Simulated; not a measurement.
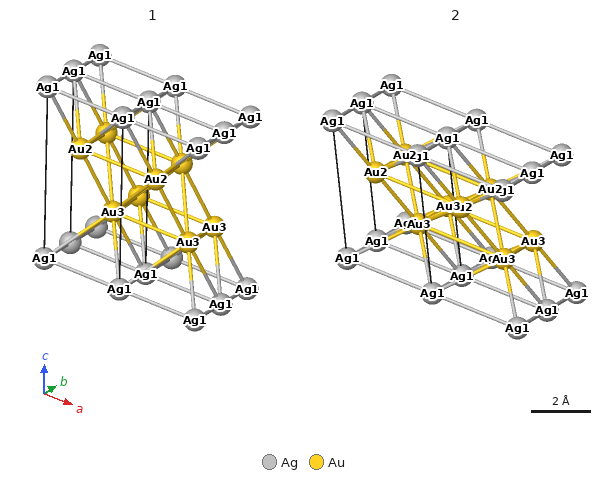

Two geometries of a crystal of AgAu2 (set up in I4/mmm), drawn at one scale. One is the start of a relaxation, the other its converged end. Style: ball-and-stick. Shown: the cell of the calculation, repeated 2 × 2 × 1 with one cell outlined, slightly off an axis.

Level of theory: DFT PBEsol, scalar-relativistic, plane waves, PAW. Set-up: plane-wave cutoff 420 eV; k-point mesh 14 × 14 × 14; occupations gaussian; smearing width 0.1 eV; no spin polarisation; cell and atoms relaxed; force threshold 0.015 eV/Å; at most 60 steps.

Question: Which of the two is the end point?

Answer: Structure 1 is the relaxed one. Case: 1 of 3 Au sites taken by Ag, cell and atoms relaxed. The energy falls by 37.0 meV per atom in 14 accepted moves (16 points after the start). Largest force component: 0.063 eV/Å at the start, 0.002 eV/Å at the end. Pressure: 0.00 GPa at the start and −0.02 GPa at the end. At 2 points the geometry stayed and the basis and grid were re-selected for the new cell (energy shift of 7.2 meV per atom at most each time). The largest moves relative to the cell, 0.014 Å, are those of Au2 and Au3. Au2 goes along [1 1 2]. Ag stays in place. The volume changes by −0.6 %, with a = b 3.237 → 2.862 Å (−11.6 %), c 5.367 → 6.496 Å (+21.0 %), α 107.5° → 102.7°, β 107.5° → 102.7°. Among the contacts that change: Ag1–Ag1 3.237 → 2.862 Å, Au2–Au2 3.237 → 2.862 Å, Au2–Au3 2.803 → 2.906 Å, Ag1–Au2 2.803 → 2.876 Å. The space group stays I4/mmm (No. 139). The run took 4.4 min on 1 thread of Intel(R) Xeon(R) Platinum 8124M CPU @ 3.00GHz (Skylake/Cascade Lake), with other jobs on the host, peak memory 0.65 GiB.
